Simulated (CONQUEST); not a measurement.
ZrO₂: single-point calculation (part 1 of 2)

ZrO₂ (P1, 6 atoms in the cell), computed with Kohn-Sham DFT of a periodic cell, PBE, PseudoDojo NC PBE (CONQUEST 1.3).

The structure derives from a Materials Project entry. The run did not end well. It belongs to a series of runs on one base structure; here: atoms moved at random by about 0.05 A.

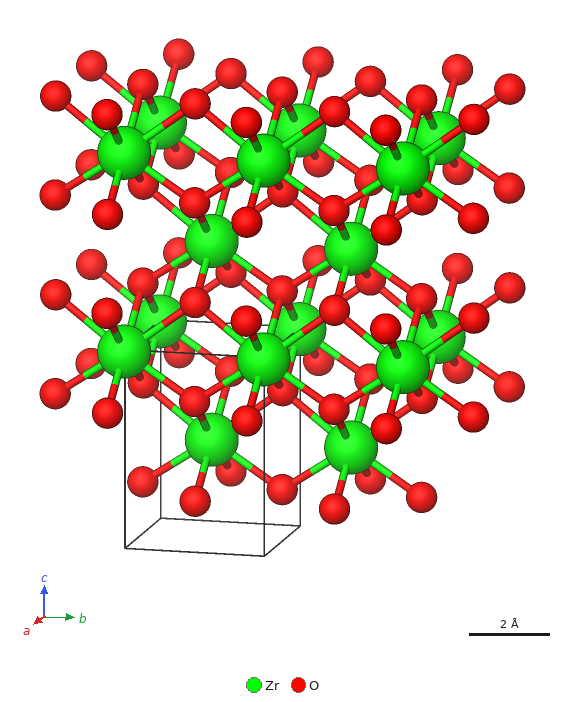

Fig. 1: The structure (ball-and-stick view of the cell of the calculation, repeated 1 × 2 × 2, seen slightly off an axis; bonded neighbours outside the cell are drawn too).

Input file
```
IO.Title ZrO2
IO.Coordinates coords.dat
IO.FractionalAtomicCoords T
IO.Iprint 2
IO.Iprint_init 1
General.NumberOfSpecies 2
General.PseudopotentialType hamann
AtomMove.TypeOfRun static
AtomMove.FullStress T
Grid.GridCutoff 150
DM.SolutionMethod ordern
DM.L_range 6
DM.LVariations 60
minE.LTolerance 1e-6
minE.SCTolerance 1e-5
SC.MaxIters 30
IO.AtomChargeOutput T
%block ChemicalSpeciesLabel
1 91.220 Zr
2 16.000 O
%endblock
```

Launched with:
```bash
OMP_NUM_THREADS=1 Conquest
```

Output
```
Simulation cell dimensions:     6.8016 a0 x     6.8016 a0 x     9.6190 a0

      Atomic coordinates (a0)
         Atom         X         Y         Z  Species
            1    0.0724    6.7746    9.5432        1
            2    3.4733    3.3738    4.7337        1
            3    3.3303    0.0010    7.2669        2
            4    6.7312    3.4018    2.4574        2
            5    3.3397    6.7793    2.4780        2
            6    6.7405    3.3784    7.2875        2
        This calculation includes non-local pseudopotentials,
         with a maximum core radius of      8.21534024

WARNING: S range greater than L !     17.004116314250      6.000000000000

    Job title: ZrO2
    Job to be run: static calculation

    Ground state search:
      Support functions represented with PAO basis
      1:1 PAO to SF mapping
      Non-spin-polarised electrons
      Solving for the K matrix using order N with LNV

    Integration grid size:     40 x   40 x   60

    Integration grid spacing:  0.170 a0 x 0.170 a0 x 0.160 a0

    Number of species:  2
    --------------------------------------------------------
    |   #  mass (au)  Charge (e)  SF Rad (a0)  NSF  Label  |
    --------------------------------------------------------
    |   1     91.220      12.000        8.502   10  Zr     |
    |   2     16.000       6.000        5.101    4  O      |
    --------------------------------------------------------
          SCF tolerance:                 0.00001000
          SCF iterations:                30
          O(N) tolerance:                0.00000100
          O(N) iterations:               60

          Density Matrix range  =  6.0000 a0

    The functional used will be GGA PBE96

           radial cut-off to be used is taken to be max PAO cut-off radius for this species:    8.215340

           greatest ang. mom. for making density from PAOs:  2

           radial cut-off to be used is taken to be max PAO cut-off radius for this species:    4.914330

           greatest ang. mom. for making density from PAOs:  1
    Minimum blocs/proc is     1500. Maximum blocs/proc is     1500
    set_atom_dens: In set_atomic_density, electrons :      48.000000000000
    InvS: starting loop
    InvS: Iter:   1   omega:      0.94647 deltaomega:      0.94647 R:      0.16214
    InvS: Iter:   2   omega:      0.89978 deltaomega:     -0.04669 R:      0.15809
    InvS: Iter:   3   omega:      0.82062 deltaomega:     -0.07916 R:      0.15098
    InvS: Iter:   4   omega:      0.69934 deltaomega:     -0.12128 R:      0.13938
    InvS: Iter:   5   omega:      0.53836 deltaomega:     -0.16098 R:      0.12229
    InvS: Iter:   6   omega:      0.36024 deltaomega:     -0.17813 R:      0.10003
    InvS: Iter:   7   omega:      0.20281 deltaomega:     -0.15742 R:      0.07506
    InvS: Iter:   8   omega:      0.09821 deltaomega:     -0.10460 R:      0.05223
    InvS: Iter:   9   omega:      0.04625 deltaomega:     -0.05196 R:      0.03584
    InvS: Iter:  10   omega:      0.02562 deltaomega:     -0.02062 R:      0.02668
    InvS: Iter:  11   omega:      0.01634 deltaomega:     -0.00928 R:      0.02131
    InvS: Iter:  12   omega:      0.01130 deltaomega:     -0.00504 R:      0.01772
    InvS: Iter:  13   omega:      0.01121 deltaomega:     -0.00009 R:      0.01765
    InvS: Iter:  14   omega:      0.02076 deltaomega:      0.00954 R:      0.02401
    InvS: truncation error reached after  14 iterations
    InvS: setting InvS to I

    Screened ion int: energy:    -124.852572280944 Ha

    new_SC_potl: Starting.  Tolerance:  0.10000E-04

    PulayMixSC: Starting Pulay mixing, A_up =  0.500 A_dn =  0.500
    PulayMixSC: Spin non-polarised calculation.

    FindDM: tol:    0.0000010000  number of L iterations:    60
    InitMcW: electrons:       48.00 orbitals:       72.00
    InitMcW: SX is           35.999940
    InitMcW: SX/no is         0.999998
    InitMcW: mubar, lambda for spin = 1 are:        -0.907169        1.230200
    McWMin: iteration   1 energy for spin 1      -14.782554 Ha mid-point:         0.236496
    McWMin: rounding error found, spin:   1        0.236496      -14.782554        1.188058      -16.018412
    McWMin: after   2 iterations, energy is       -32.036824 Ha

    earlyDM: starting
    earlyDM: iteration:   1 Energy:       -35.668800 Ha Residual:     0.649732E+02
    earlyDM: dE        -0.275317 Ha linearity:         0.009772
    earlyDM: iteration:   2 Energy:       -35.943059 Ha Residual:     0.691507E+02
    earlyDM: transition to lateDM after   2 iterations
    lateDM:  iteration:   1 Energy:       -35.943059 Ha Residual:     0.411282E+01
    lateDM: R2 is     0.203172E+01
    lateDM: Residual before electron gradient correction:     0.604204E+02
    lateDM: New residual:     0.408472E+01
    lateDM:  iteration:   2 Energy:       -35.373436 Ha Residual:     0.408472E+01
    lateDM: R2 is     0.202192E+01
    lateDM: Residual before electron gradient correction:     0.501781E+02
    lateDM: New residual:     0.303510E+01
    lateDM:  iteration:   3 Energy:       -35.663027 Ha Residual:     0.303510E+01
    lateDM: R2 is     0.173330E+01
    lateDM: Residual before electron gradient correction:     0.122729E+02
    lateDM: New residual:     0.241658E+01
    lateDM:  iteration:   4 Energy:       -32.605033 Ha Residual:     0.241658E+01
    lateDM: R2 is     0.150838E+01
    lateDM: Residual before electron gradient correction:     0.148579E+02
    lateDM: New residual:     0.207284E+01
    lateDM:  iteration:   5 Energy:       -34.477683 Ha Residual:     0.207284E+01
    lateDM: R2 is     0.148390E+01
    lateDM: Residual before electron gradient correction:     0.910118E+01
    lateDM: New residual:     0.117940E+01
    lateDM:  iteration:   6 Energy:       -34.519762 Ha Residual:     0.117940E+01
    lateDM: R2 is     0.108094E+01
    lateDM: Residual before electron gradient correction:     0.684249E+01
    lateDM: New residual:     0.994550E+00
    lateDM:  iteration:   7 Energy:       -35.504827 Ha Residual:     0.994550E+00
    lateDM: R2 is     0.103128E+01
    lateDM: Residual before electron gradient correction:     0.656786E+01
    lateDM: New residual:     0.988492E+00
    lateDM:  iteration:   8 Energy:       -35.462691 Ha Residual:     0.988492E+00
    lateDM: R2 is     0.994685E+00
    lateDM: Residual before electron gradient correction:     0.663594E+01
    lateDM: New residual:     0.985040E+00
    lateDM:  iteration:   9 Energy:       -35.451415 Ha Residual:     0.985040E+00
    lateDM: R2 is     0.992440E+00
    lateDM: Residual before electron gradient correction:     0.536628E+01
    lateDM: New residual:     0.987292E+00
    lateDM:  iteration:  10 Energy:       -35.878263 Ha Residual:     0.987292E+00
    lateDM: R2 is     0.981118E+00
    lateDM: Residual before electron gradient correction:     0.425545E+01
    lateDM: New residual:     0.928012E+00
    lateDM:  iteration:  11 Energy:       -36.365325 Ha Residual:     0.928012E+00
    lateDM: R2 is     0.981882E+00
    lateDM: Residual before electron gradient correction:     0.424752E+01
    lateDM: New residual:     0.937378E+00
    lateDM:  iteration:  12 Energy:       -36.446269 Ha Residual:     0.937378E+00
    lateDM: R2 is     0.972217E+00
    lateDM: Residual before electron gradient correction:     0.416130E+01
    lateDM: New residual:     0.927127E+00
    lateDM:  iteration:  13 Energy:       -36.355165 Ha Residual:     0.927127E+00
    lateDM: R2 is     0.961383E+00
    lateDM: Residual before electron gradient correction:     0.410261E+01
    lateDM: New residual:     0.830176E+00
    lateDM:  iteration:  14 Energy:       -36.533235 Ha Residual:     0.830176E+00
    lateDM: R2 is     0.902280E+00
    lateDM: Residual before electron gradient correction:     0.209479E+01
    lateDM: New residual:     0.559449E+00
    lateDM:  iteration:  15 Energy:       -38.389391 Ha Residual:     0.559449E+00
    lateDM: R2 is     0.754411E+00
    lateDM: Residual before electron gradient correction:     0.289041E+01
    lateDM: New residual:     0.425080E+00
    lateDM:  iteration:  16 Energy:       -39.565164 Ha Residual:     0.425080E+00
    lateDM: R2 is     0.710486E+00
    lateDM: Residual before electron gradient correction:     0.107243E+01
    lateDM: New residual:     0.472688E+00

    lateDM: reset since failed to reduce residual after  16 iterations with energy and residual:       -39.331063 Ha     0.472688E+00

    earlyDM: starting
    earlyDM: iteration:   1 Energy:       -39.331063 Ha Residual:     0.107243E+01
    earlyDM: dE        -0.031067 Ha linearity:         0.010118
    earlyDM: iteration:   2 Energy:       -39.362239 Ha Residual:     0.101386E+01
    earlyDM: transition to lateDM after   2 iterations
    lateDM:  iteration:   1 Energy:       -39.362239 Ha Residual:     0.456465E+00
    lateDM: R2 is     0.667626E+00
    lateDM: Residual before electron gradient correction:     0.860399E+00
    lateDM: New residual:     0.428043E+00
    lateDM:  iteration:   2 Energy:       -39.481958 Ha Residual:     0.428043E+00
    lateDM: R2 is     0.681516E+00
    lateDM: Residual before electron gradient correction:     0.931687E+00
    lateDM: New residual:     0.363744E+00
    lateDM:  iteration:   3 Energy:       -39.412097 Ha Residual:     0.363744E+00
    lateDM: R2 is     0.599300E+00
    lateDM: Residual before electron gradient correction:     0.896493E+00
    lateDM: New residual:     0.227378E+00
    lateDM:  iteration:   4 Energy:       -39.893980 Ha Residual:     0.227378E+00
    lateDM: R2 is     0.443198E+00
    lateDM: Residual before electron gradient correction:     0.169944E+01
    lateDM: New residual:     0.143201E+00
    lateDM:  iteration:   5 Energy:       -40.541187 Ha Residual:     0.143201E+00
    lateDM: R2 is     0.374856E+00
    lateDM: Residual before electron gradient correction:     0.206361E+01
    lateDM: New residual:     0.133969E+00
    lateDM:  iteration:   6 Energy:       -40.628161 Ha Residual:     0.133969E+00
    lateDM: R2 is     0.376505E+00
    lateDM: Residual before electron gradient correction:     0.162858E+01
    lateDM: New residual:     0.131009E+00
    lateDM:  iteration:   7 Energy:       -40.556025 Ha Residual:     0.131009E+00
    lateDM: R2 is     0.375820E+00
    lateDM: Residual before electron gradient correction:     0.158403E+01
    lateDM: New residual:     0.129899E+00
    lateDM:  iteration:   8 Energy:       -40.561314 Ha Residual:     0.129899E+00
    lateDM: R2 is     0.360163E+00
    lateDM: Residual before electron gradient correction:     0.114447E+01
    lateDM: New residual:     0.845920E-01
    lateDM:  iteration:   9 Energy:       -40.689733 Ha Residual:     0.845920E-01
    lateDM: R2 is     0.264022E+00
    lateDM: Residual before electron gradient correction:     0.917701E+00
    lateDM: New residual:     0.428288E-01
    lateDM:  iteration:  10 Energy:       -40.838333 Ha Residual:     0.428288E-01
    lateDM: R2 is     0.177145E+00
    lateDM: Residual before electron gradient correction:     0.685060E+00
    lateDM: New residual:     0.113638E-01
[... 22 further cycles ...]
    lateDM:  iteration:  33 Energy:       -40.975129 Ha Residual:     0.447739E-05
    lateDM: R2 is     0.211591E-02
    lateDM: Residual before electron gradient correction:     0.886565E+00
    lateDM: New residual:     0.391937E-05
    lateDM:  iteration:  34 Energy:       -40.975130 Ha Residual:     0.391937E-05
    lateDM: R2 is     0.197911E-02
    lateDM: Residual before electron gradient correction:     0.886247E+00
    lateDM: New residual:     0.390075E-05
    lateDM:  iteration:  35 Energy:       -40.975131 Ha Residual:     0.390075E-05
    lateDM: R2 is     0.199431E-02
    lateDM: Residual before electron gradient correction:     0.888253E+00
    lateDM: New residual:     0.345161E-05
    lateDM:  iteration:  36 Energy:       -40.975133 Ha Residual:     0.345161E-05
    lateDM: R2 is     0.180264E-02
    lateDM: Residual before electron gradient correction:     0.888494E+00
    lateDM: New residual:     0.293714E-05
    lateDM:  iteration:  37 Energy:       -40.975143 Ha Residual:     0.293714E-05
    lateDM: R2 is     0.168934E-02
    lateDM: Residual before electron gradient correction:     0.888034E+00
    lateDM: New residual:     0.284145E-05
    lateDM:  iteration:  38 Energy:       -40.975147 Ha Residual:     0.284145E-05
    lateDM: R2 is     0.174640E-02
    lateDM: Residual before electron gradient correction:     0.888303E+00
    lateDM: New residual:     0.272445E-05
    lateDM:  iteration:  39 Energy:       -40.975148 Ha Residual:     0.272445E-05
    lateDM: R2 is     0.164510E-02
    lateDM: Residual before electron gradient correction:     0.887763E+00
    lateDM: New residual:     0.260003E-05
    lateDM:  iteration:  40 Energy:       -40.975152 Ha Residual:     0.260003E-05
    lateDM: R2 is     0.160665E-02
    lateDM: Residual before electron gradient correction:     0.887052E+00
    lateDM: New residual:     0.256646E-05
    lateDM:  iteration:  41 Energy:       -40.975156 Ha Residual:     0.256646E-05
    lateDM: R2 is     0.161605E-02
```

The PBE single point behind this was stopped at its time limit.
